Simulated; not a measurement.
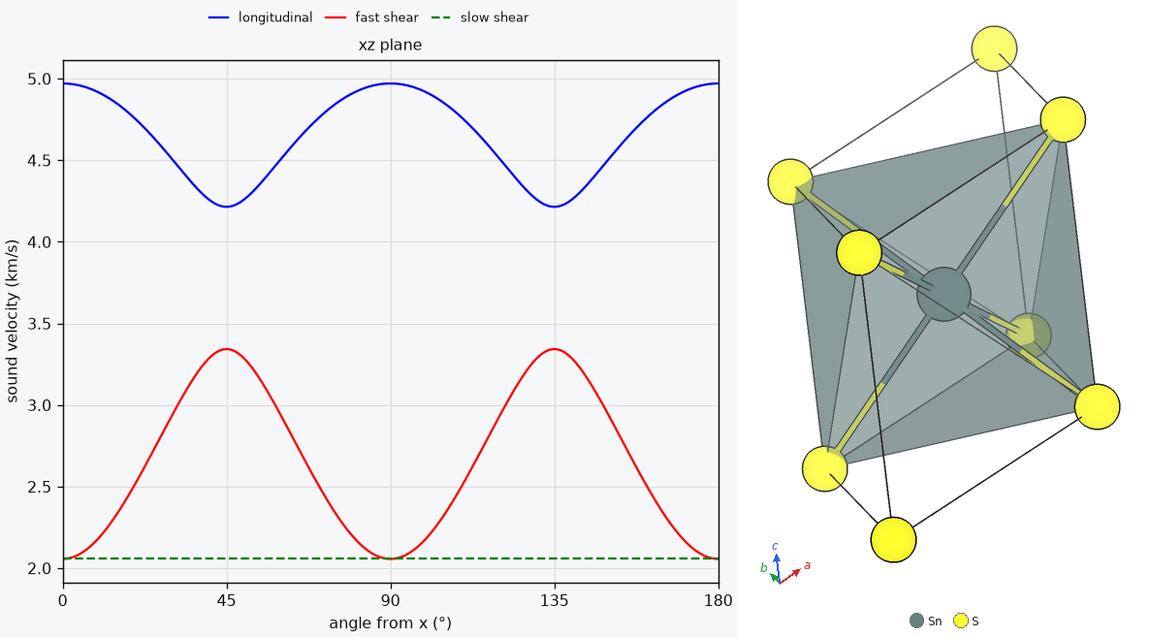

The figure shows the sound velocities against the direction of travel in the xz plane, from the elastic constants and the density for SnS, space group Fm-3m (No. 225). The cell is drawn beside the plot.

Starting cell:
```
CELL_PARAMETERS angstrom
0.00000 2.90000 2.90000
2.90000 0.00000 2.90000
2.90000 2.90000 0.00000
ATOMIC_POSITIONS crystal
Sn 0.50000 0.50000 0.50000
S 0.00000 0.00000 0.00000
```

Calculation: plane-wave DFT, no spin polarisation; elastic constants in Voigt order on the axes of the given cell. Level: LDA.

- k mesh: 6×6×6
- occupations: fixed
- potentials: built-in PAW
- wave cutoff: 420 eV
- density cutoff: 1680 eV
- program settings: xc grid level 1

**How fast does sound travel along the Cartesian axes?**

Along x the longitudinal wave runs at 4.97 km/s and the transverse ones at 2.06 and 2.06 km/s, the same along y and z; along x + y they run at 4.21, 3.34 and 2.06 km/s (density 5.13 g/cm³).

Caveats: cell stressed by over 3 GPa.

Timing: the LDA elastic-constant run behind this (2 atoms in its input) needed 3.8 s of wall time on 2 threads of Arm Neoverse V1, with a peak memory of 0.33 GiB. The host was shared with other jobs. The program was a development build.
